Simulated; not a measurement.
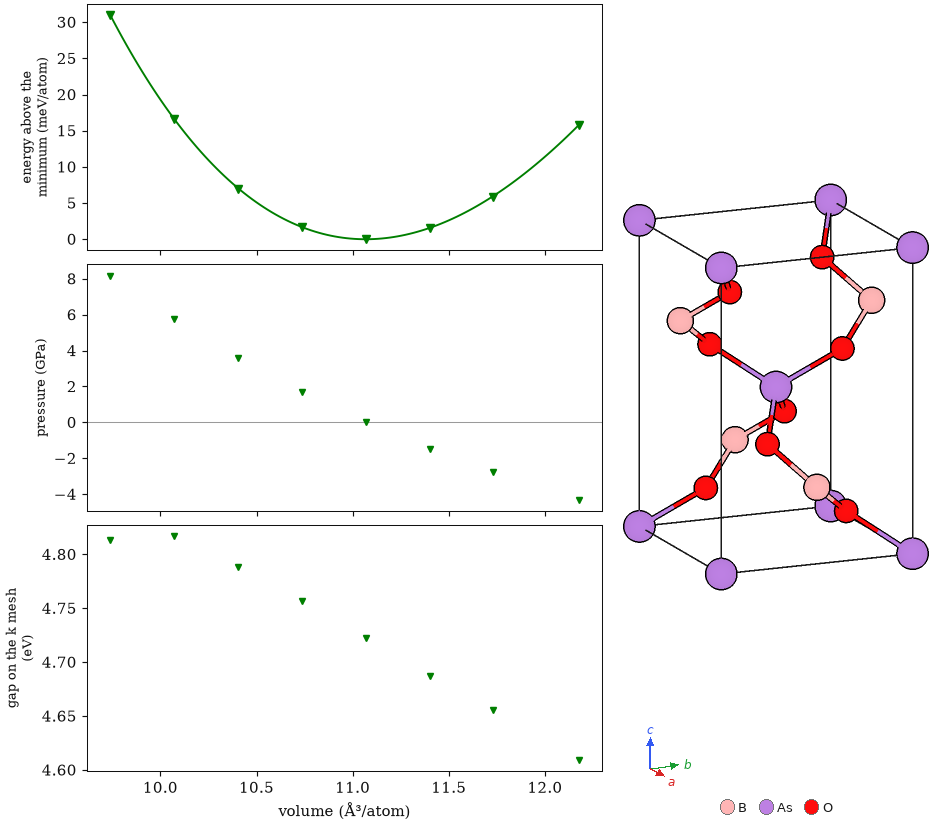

The picture above shows the energy above the minimum, pressure and gap on the k mesh against volume for BAsO₄, space group I-4 (No. 82). The conventional cell is drawn beside the plot.

Cell as given: a = 4.606 Å, b = 4.606 Å, c = 4.606 Å, α = 122.39°, β = 122.39°, γ = 85.91°; 6 atoms.

Computed with an electronic-structure code: third-order Birch-Murnaghan fit to density functional energies at scaled volumes of the given relaxed cell, shape and atoms relaxed at each volume (as far as symmetry leaves them free); energies count from the fitted minimum; plane waves with PAW datasets, Γ-centred k mesh. Level: LDA, no spin polarisation.

wave cutoff 420 eV; k mesh 8×8×8; occupations Gaussian; smearing width 0.02 eV.

> How stiff is the solid, and where is its volume at rest?

A third-order Birch–Murnaghan fit gives V0 = 11.07 Å³/atom, B0 = 52.2 GPa and B′ = 3.2.

> What does the pressure do across the range?

It falls from 8.18 GPa at volume 9.740 Å³/atom to −4.31 GPa at 12.175 Å³/atom, and changes sign near 11.07 Å³/atom.

Wall time of the runs with 6 atoms in the input, where recorded: LDA fixed-volume relaxation (7 runs), 87 s to 2.1 min each on one thread of AMD EPYC 7R43 (Zen 3); LDA cell relaxation, 1.9 min on one thread of Arm Neoverse V1. This isn't a like-for-like benchmark. The hosts were shared, so the times are rough. The program was a development build.
